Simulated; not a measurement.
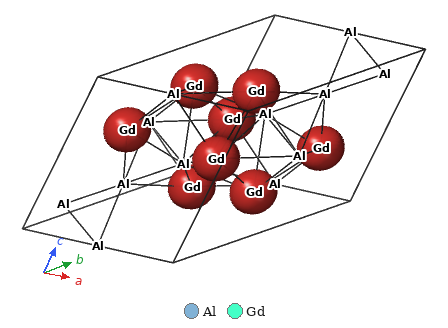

*GdAl. Isosurfaces of the spin density at +0.2 (red) and −0.2 e/Å³ (blue), seen at an oblique angle. Sticks mark near contacts.*

Space group Cmcm; a structure from a database of computed crystals, not necessarily the ambient phase; spin-polarised.

All numbers below come from DFT PBEsol, scalar-relativistic, plane waves, PAW.

In a PAW calculation such maps are meaningful between the atoms, not at the nuclei.

```
CELL_PARAMETERS angstrom
0.00000 -7.43909 0.00000
-4.48569 -3.71955 -5.52466
4.48569 -3.71955 -5.52466
ATOMIC_POSITIONS crystal
Al 0.00000 0.50000 0.50000
Al 0.50000 0.00000 0.00000
Al 0.25000 0.25000 0.25000
Al 0.75000 0.75000 0.75000
Al 0.06246 0.12500 0.12500
Al 0.56246 0.62500 0.62500
Al 0.43754 0.37500 0.37500
Al 0.93754 0.87500 0.87500
Gd 0.21813 0.80811 0.44189
Gd 0.71813 0.30811 0.94189
Gd 0.28187 0.05811 0.69189
Gd 0.78187 0.55811 0.19189
Gd 0.28187 0.69189 0.05811
Gd 0.78187 0.19189 0.55811
Gd 0.21813 0.44189 0.80811
Gd 0.71813 0.94189 0.30811
```

Question: Describe the spin distribution.

Answer: The spin density sits on Gd: +7.1 μB (×8) in one cell of 16 atoms: parallel moments (a ferromagnetic arrangement) in this solution. The cell of the calculation (16 atoms) carries 58.1 μB of net spin moment. Only one sign reaches the isovalue.

Run time: the PBEsol single point behind this (16 atoms in its input) took 45 s of wall time on 8 threads of Arm Neoverse V2, with a peak memory of 2.8 GiB. Command: `dft run input.yaml --threads 8 --pin off --max-ram 14336MiB --backend cpu --events-out ev --progress --plain --runs-dir out`. The host was shared with other jobs. The program was a development build.
